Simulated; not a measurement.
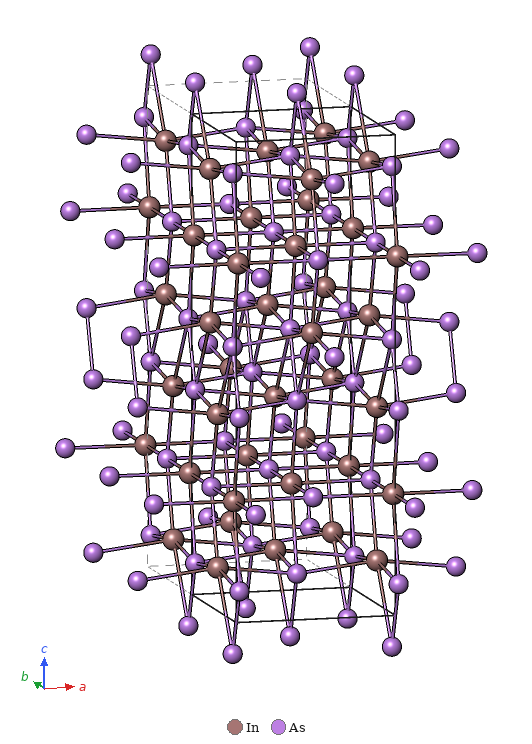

View slightly off an axis, drawn as a ball-and-stick model. One conventional unit cell is drawn solid; the view covers 1×2×1 cells. Some neighbours outside the box are added. Cell: a = 5.727 Å, b = 5.973 Å, c = 16.950 Å, α = 90.00°, β = 90.00°, γ = 90.00°.

- Composition: InAs.
- It takes space group Cmcm (No. 63) on a base-centred orthorhombic lattice.
- Content of the cell: 12 In, 12 As (Z = 12).

Starting structure: a structure listed in the Materials Project. Earlier steps of the study may have refined or changed the cell and positions. A calculation with the program used it as input.

The PBE single point behind this (12 atoms in its input) took 14 s (wall time) on one thread of Arm Neoverse V2, with a peak memory of 0.62 GiB. The host was shared with other jobs. The program was a development build.
